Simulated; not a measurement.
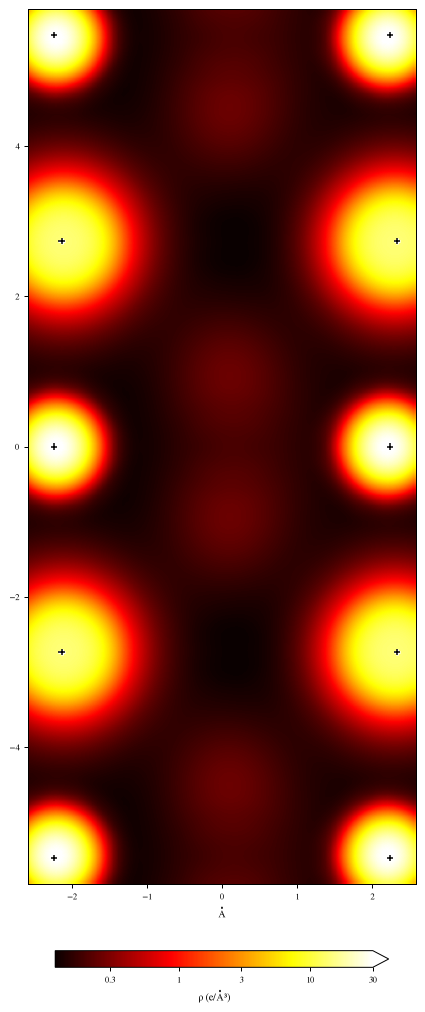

The valence pseudo-density on a plane through atoms (crosses mark nuclei in the plane).

Method: DFT PBEsol, scalar-relativistic, plane waves, PAW.

Candidates:
A. MnRh, a = 2.93 Å, b = 2.93 Å, c = 3.06 Å, α = 90.00°, β = 90.00°, γ = 90.00°. Space group P4/mmm; changed on purpose from its base cell (biaxial strain in the a-b plane, c and atoms relaxed: -2.0 %); computed pressure about 4 GPa in this cell; spin-polarised.
B. Hg$_{4}$Pt, a = 6.23 Å, b = 6.23 Å, c = 6.23 Å, α = 90.00°, β = 90.00°, γ = 90.00°. Space group Im-3m.
C. MgPd, a = 3.16 Å, b = 4.47 Å, c = 4.47 Å, α = 90.00°, β = 90.00°, γ = 90.00°. Space group Amm2; changed on purpose from its base cell (atom 1 (Mg) moved by (-0.100, +0.000) A along [1 1 0] and z); not relaxed (largest force 0.4 eV/Å).

> Which system is this?

Candidate C: MgPd on the (110) plane of the conventional cell, which holds Mg and Pd. Mg–Pd (2.74 Å): the density is about 0.22 e/Å³ at the midpoint, with its minimum of 0.16 e/Å³ about 1.1 Å from Mg.

Wall-clock times: PBEsol single point (2 runs, 2 to 5 atoms), 47 to 67 s each; PBEsol cell relaxation (2 atoms), 3.8 min. They ran on one thread of Arm Neoverse V1 or Arm Neoverse V2. This isn't a like-for-like benchmark. The hosts were shared, and the program was a development build.
